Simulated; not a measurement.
Consider CO$_{2}$.

```cif
data_structure
_symmetry_space_group_name_H-M 'P 1'
_symmetry_Int_Tables_number 1
_cell_length_a 5.6200
_cell_length_b 5.6200
_cell_length_c 5.6200
_cell_angle_alpha 90.000
_cell_angle_beta 90.000
_cell_angle_gamma 90.000
_cell_volume 177.50
loop_
_atom_site_label
_atom_site_type_symbol
_atom_site_fract_x
_atom_site_fract_y
_atom_site_fract_z
_atom_site_occupancy
C1 C 0.00000 0.00000 0.00000 1
C2 C 0.50000 0.00000 0.50000 1
C3 C 0.50000 0.50000 0.00000 1
C4 C 0.00000 0.50000 0.50000 1
O1 O 0.12002 0.12002 0.12002 1
O2 O 0.37998 0.87998 0.62002 1
O3 O 0.62002 0.37998 0.87998 1
O4 O 0.87998 0.62002 0.37998 1
O5 O 0.87998 0.87998 0.87998 1
O6 O 0.62002 0.12002 0.37998 1
O7 O 0.37998 0.62002 0.12002 1
O8 O 0.12002 0.37998 0.62002 1
```

Space group Pa-3.

All numbers below come from DFT, PBE, plane-wave PAW, default files, scalar-relativistic.

What can the converged valence pseudo-density and electron localisation function tell about the bonding?

Answer. C–O (1.17 Å): ρ is about 3.6 e/Å³ halfway; the ELF peaks at about 0.80 between the atoms (inside overlapping PAW spheres, so only a guide); a short, multiple covalent bond.

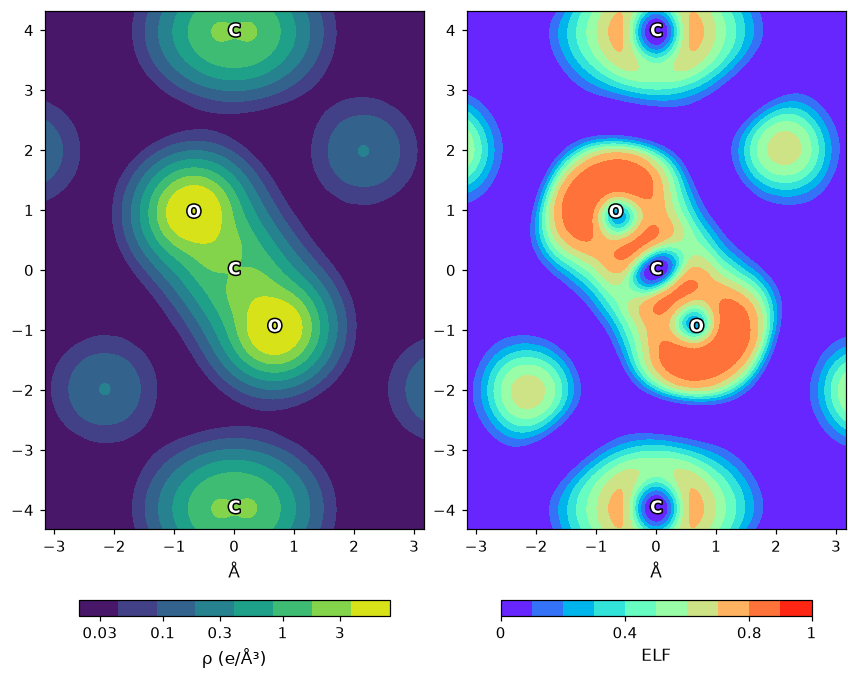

Computed valence pseudo-density and electron localisation function on the (101) plane of the conventional cell, in this order. 

Core electrons are frozen (PAW), and the valence fields are smoothed inside the atomic spheres.

The run behind this (12 atoms in its input) took 13 s on one thread of Arm Neoverse V2. The command was `dft run input.yaml --threads 1 --pin off --max-ram 2560MiB --backend cpu --events-out ev --progress --plain --runs-dir out`. The host was shared, and the program was a development build.
